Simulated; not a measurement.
## Electronic structure of AlAs in real space

```
Al As
1.0
     3.78756    0.00000    0.00000
     0.00000    6.93912    0.00000
     0.00000    0.00000    6.58643
Al As
4 4
Direct
  0.00000 0.33265 0.00311
  0.50000 0.83265 0.00311
  0.50000 0.16735 0.50311
  0.00000 0.66735 0.50311
  0.00000 0.34072 0.37289
  0.50000 0.84072 0.37289
  0.50000 0.15928 0.87289
  0.00000 0.65928 0.87289
```

Space group Cmc2₁; a structure from a database of computed crystals, not necessarily the ambient phase; started from the database structure prototype, which need not be the ambient phase; changed on purpose from its base cell (uniaxial x strain -5.5%); computed pressure about 6 GPa in this cell.

Theory: DFT, PBE, plane waves, PAW.

Core electrons are frozen (PAW), and the valence fields are smoothed inside the atomic spheres.

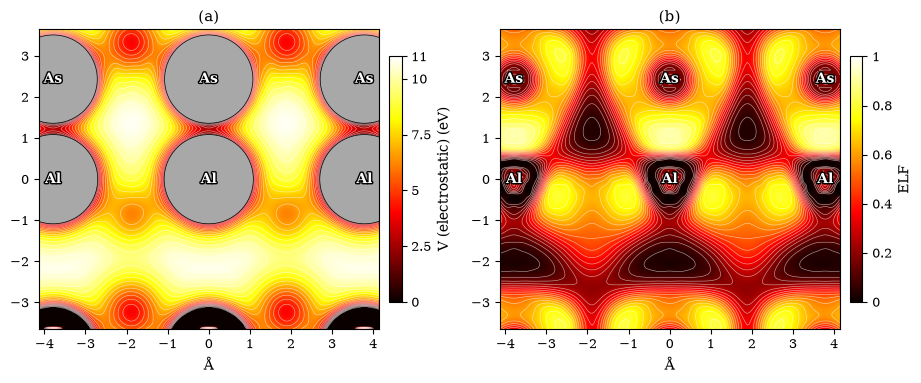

Figure 1. (a) electrostatic potential (local pseudopotential plus Hartree) felt by an electron; (b) ELF on the (010) plane of the conventional cell. Grey discs cover the atomic cores in the potential map.

### Interpret the plot.

The plane passes through Al and As nuclei.
Outside the cores the potential energy rises away from the atoms and is highest about 2.2 Å from the nearest atoms; its zero is arbitrary.

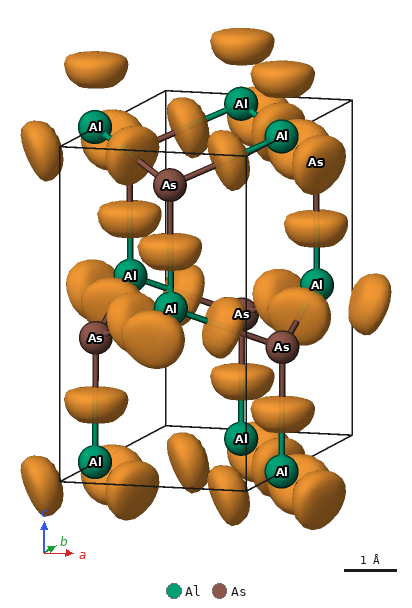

Figure 2. Isosurface of the ELF at 0.8 (orange), seen at an oblique angle. Only the valence region is drawn (cores and ρ < 0.01 e/Å³ removed). Sticks mark near contacts.

### Describe the localisation domains.

The surface consists of 16 regions between bonded Al–As atoms (shared pairs), counted in one cell of 8 atoms. Any copies at cell faces, edges or corners count once. Profiles from the grid: Al–As (2.40 Å): the ELF peaks at about 0.90 between the atoms: a shared electron pair.

### Does the calculation give a band gap?

It is gapped, with a Kohn–Sham gap of 1.3 eV on the k-point mesh (the band edges may lie off the mesh, which would make the gap smaller).

The PBE single point behind this (4 atoms in its input) took 12 s on 4 threads of Intel Xeon at 2.5 GHz (Skylake/Cascade Lake), with a peak memory of 0.53 GiB. The command was `dft run input.yaml --threads 4 --pin off --max-ram 4608MiB --backend cpu --events-out ev --progress --plain --runs-dir out`. The host was shared, so the time is rough. The program was a development build.
